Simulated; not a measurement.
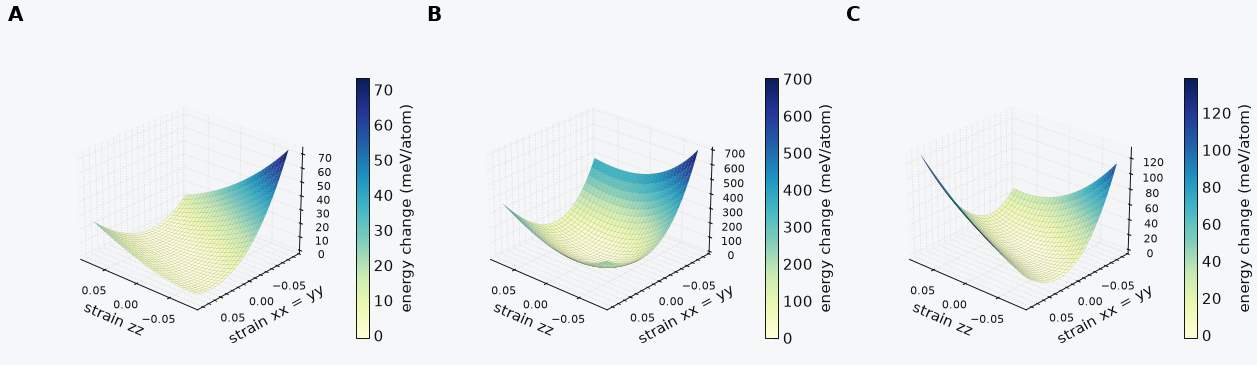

Each panel shows the map of the energy change over strain zz and strain xx = yy for one of these solids: Ca, Fm-3m (No. 225), 43.6 Å³/atom; Rb, Im-3m (No. 229), 88.4 Å³/atom; ZrC, Fm-3m (No. 225), 13.0 Å³/atom.

Method: biaxial strain in the xy plane and strain along z of a crystal, fractional coordinates fixed, by plane-wave density functional theory with PAW datasets, free energies less that of the undisturbed cell, pressure positive in compression. Level: PBE, no spin polarisation.

Q: Which panel belongs to which solid?

A: A is Rb (energy change from −0.69 meV/atom to 73.22 meV/atom); B is ZrC (energy change from 0 meV/atom to 701 meV/atom); C is Ca (energy change from −1 meV/atom to 139 meV/atom).

For Ca, limits of the calculation: reference crystal is not relaxed.

For Rb, limits of the calculation: reference crystal is not relaxed.

For ZrC, limits of the calculation: reference crystal is not relaxed.

Time and hardware: 74 of the runs behind this (PBE single point) took 1.6 to 10 s of wall time each (median 6.1 s), on one thread of Arm Neoverse V1 or Arm Neoverse V2. The hosts were shared, and the program was a development build.
